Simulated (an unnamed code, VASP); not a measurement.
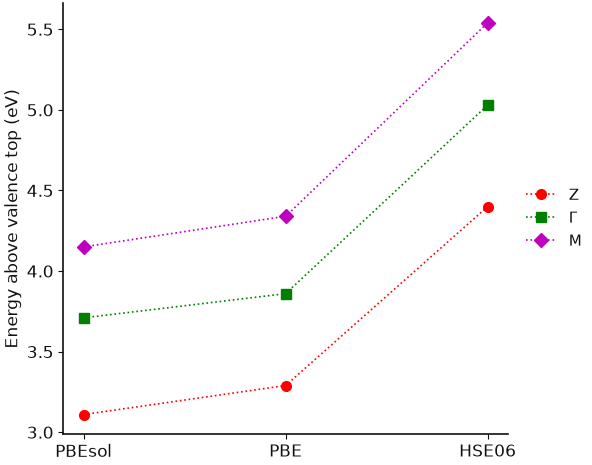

Lowest conduction level at each named k point, counted from the valence-band top at Z, by several methods on one cell of BaHCl, space group P4/nmm, 6 atoms in the cell; a = 4.408 Å, c = 7.202 Å (tetragonal axes). All runs are without spin-orbit coupling and carry no moments.

| method | program | Z (eV) | Γ (eV) | M (eV) |
| --- | --- | --- | --- | --- |
| PBEsol | unnamed-code LAPW | 3.11 | 3.71 | 4.15 |
| PBE | VASP | 3.29 | 3.86 | 4.34 |
| HSE06 | VASP | 4.40 | 5.03 | 5.54 |

What does PBE0 give? It was run as: PBE0, VASP PAW PBE potentials, release 64 (Ba_sv, Cl, H), 4×4×2 k mesh, 520 eV cutoff, Gaussian smearing of 0.02 eV (VASP 6.6.1).

Answer. PBE0 keeps the long-range exact exchange that HSE06 screens off, so it lies above HSE06, here by 0.72 eV at Z. PBE0 gives 5.12 eV at Z, 5.75 eV at Γ and 6.26 eV at M, which is +1.83 eV from PBE at Z.

Does PBE0 shift these levels rigidly from PBE?

Answer. The shifts are +1.83 eV at Z, +1.89 eV at Γ and +1.92 eV at M, and at points that aren't plotted +1.96 eV (X), +1.95 eV (R) and +1.98 eV (A): over the named points that both runs hold, a spread of 0.15 eV on a mean of 1.92 eV, so one shift describes them well.

How do the methods rank at Z?

Answer. From low to high: PBEsol 3.11, PBE 3.29, HSE06 4.40, PBE0 5.12 eV.

Settings. PBEsol: all-electron LAPW, 6×6×4 k mesh, Fermi-Dirac smearing of 0.05 eV (unnamed code). PBE: VASP PAW PBE potentials, release 64 (Ba_sv, Cl, H), 6×6×4 k mesh, 520 eV cutoff, Fermi-Dirac smearing of 0.05 eV (VASP). HSE06: VASP PAW PBE potentials, release 64 (Ba_sv, Cl, H), 4×4×2 k mesh, 520 eV cutoff, Gaussian smearing of 0.02 eV (VASP 6.6.1).

These are four of the 7 methods that were run on this cell. The runs come from different programs and meshes, which adds differences of its own. LDA, GGA and most meta-GGA functionals understate gaps. HSE06 and PBE0: the k mesh is coarse, so the values aren't converged, least of all with exact exchange. HSE06 and PBE0: the PAW data sets were made with another functional.

Wall times: PBEsol band structure in the unnamed code, 22 s on 4 threads. They ran on various Intel Xeon processors. Each time covers all that its run computed. The hosts were shared, so the times are rough. The unnamed code was a development build.
